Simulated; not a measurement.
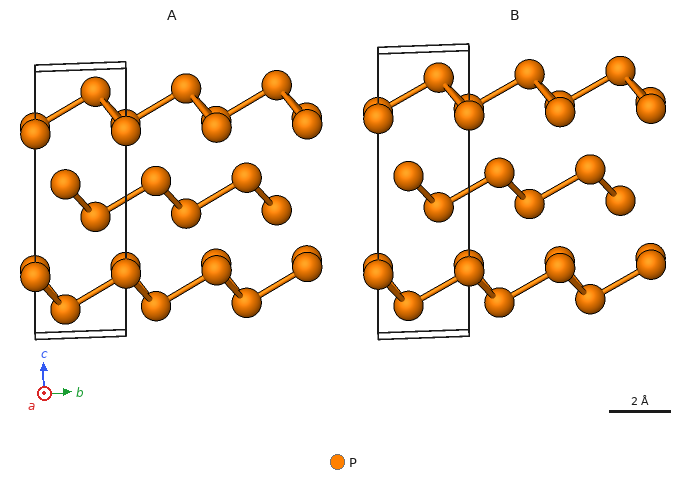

Two geometries of crystalline P (set up in R-3m), drawn at one scale. One is the start of a relaxation, the other its converged end. Style: ball-and-stick. Shown: the conventional cell (3 times the calculation's cell), repeated 1 × 3 × 1 with one cell outlined, from a free direction. Lengths and directions refer to the drawn axes.

Method: DFT PBEsol, scalar-relativistic, plane waves, PAW. (plane-wave cutoff 420 eV; k-point mesh 15 × 15 × 15; occupations gaussian; smearing width 0.1 eV; no spin polarisation; cell and atoms relaxed; force threshold 0.005 eV/Å; at most 80 steps)

Q: Which of the two is the end point?

A: Structure A is the relaxed one. The largest moves relative to the cell, 0.057 Å, are those of P atoms. The drawn cell changes as follows: a = b 3.451 → 3.441 Å (−0.3 %), c 9.389 → 8.804 Å (−6.2 %); the volume changes by −6.8 %. Among the contacts that change: P–P 2.293 → 2.310 Å. The space group stays R-3m (No. 166). The energy falls by 38.9 meV per cell of the calculation in 5 accepted moves (7 points after the start). The largest force component goes from 0.33 to 0.00044 eV/Å. Pressure: −1.74 GPa at the start and −0.02 GPa at the end. The line search rejected the trial step at point 2 of the run, counted from 0. The SCF was repeated once at an unchanged geometry on a basis and grid sized afresh for the cell, which shifted the energy by 0.3 meV per cell of the calculation at most.

Cost: the PBEsol cell relaxation behind this (2 atoms in its input) took 67 s of wall time on one thread (processor not recorded). The program was a development build.
